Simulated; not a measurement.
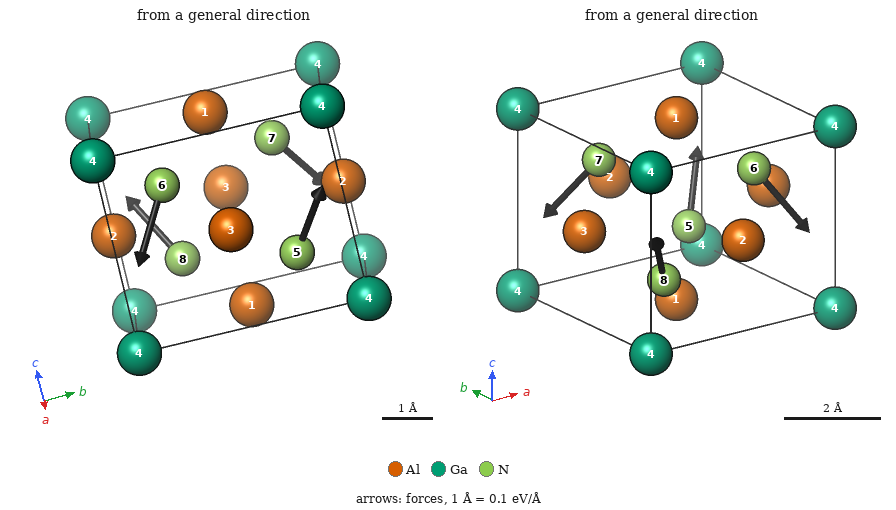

View from two general directions, drawn as a spheres-only model. The lines enclose the simulation cell; boundary atoms appear with their images. The arrows are the computed forces on the atoms.

System: Al$_{3}$GaN$_{4}$. Level of theory and settings: DFT r2SCAN, scalar-relativistic, plane waves, PAW, cutoff 500 eV, Brillouin-zone sampling on a 6×6×6 mesh, Gaussian smearing of 0.05 eV, no spin polarisation.

Judging by the arrows, is the geometry relaxed?

Answer. No. The atoms still feel forces of up to about 0.15 eV/Å, above a usual threshold of 0.01 to 0.03 eV/Å.

Name the atom under the greatest force.

Answer. All N atoms, about 0.15 eV/Å.

Origin of the cell: a structure listed in the Materials Project. The cell was then strained or its atoms displaced on purpose. A calculation with the program used it as input.

Timing: the r2SCAN single point behind this (8 atoms in its input) took 13 s of wall time on 2 threads of Arm Neoverse V1, with a peak memory of 0.5 GiB. The host was shared, so the time is rough. The program was a development build.
